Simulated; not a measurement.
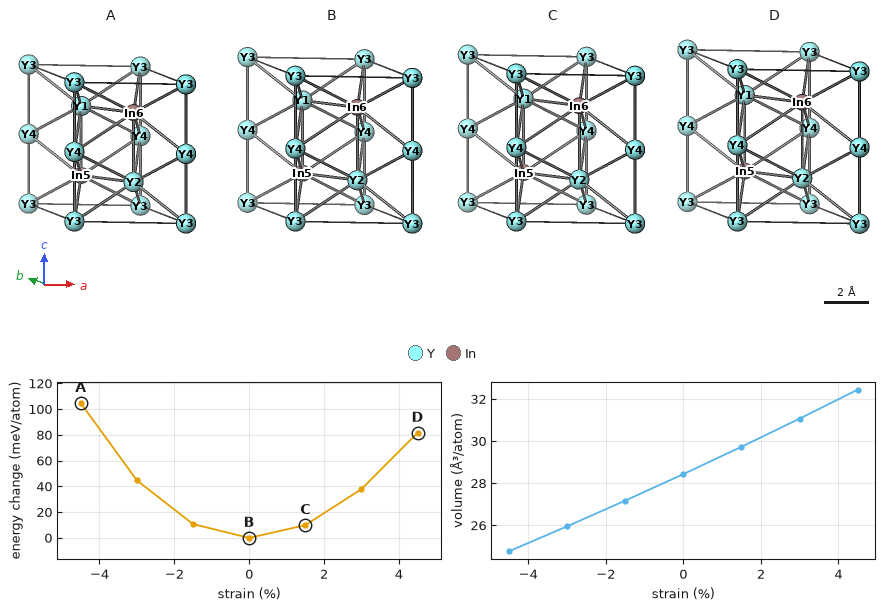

Members of a series of calculations on crystalline Y2In (set up in P6_3/mmc), marked on the first curve. A ball-and-stick model of the cell of the calculation, seen slightly off an axis.

All numbers below come from DFT r2SCAN, scalar-relativistic, plane waves, PAW. (plane-wave cutoff 500 eV; k-point mesh 12 × 12 × 6; occupations gaussian; smearing width 0.1 eV; no spin polarisation)

Question: Which kind of strain is it, and how does the structure respond?

Answer: Equal strain along all axes, cell held, atoms relaxed. A (strain −4.5 %): energy change 105 meV/atom, volume 24.77 Å³ per atom. B (strain 0.0 %): energy change 0.0 meV/atom, volume 28.43 Å³ per atom. C (strain 1.5 %): energy change 9.9 meV/atom, volume 29.73 Å³ per atom. D (strain 4.5 %): energy change 81.6 meV/atom, volume 32.45 Å³ per atom. The rest compares A with D. The volume changes by +31.0 %, with a = b 5.148 → 5.634 Å (+9.4 %), c 6.473 → 7.083 Å (+9.4 %). Among the bonded contacts that change: Y–Y 3.384 → 3.703 Å, In–Y 3.384 → 3.703 Å, In–Y 3.237 → 3.542 Å.

Run times: 7 of the runs behind this (r2SCAN single point; inputs of 6 atoms) took 44 to 74 s of wall time each (median 51 s), on one thread of Arm Neoverse V2. Launch command: `dft run input.yaml --threads 1 --pin off --max-ram 2560MiB --backend cpu --events-out ev --progress --plain --runs-dir out`. The hosts were shared, and the program was a development build.
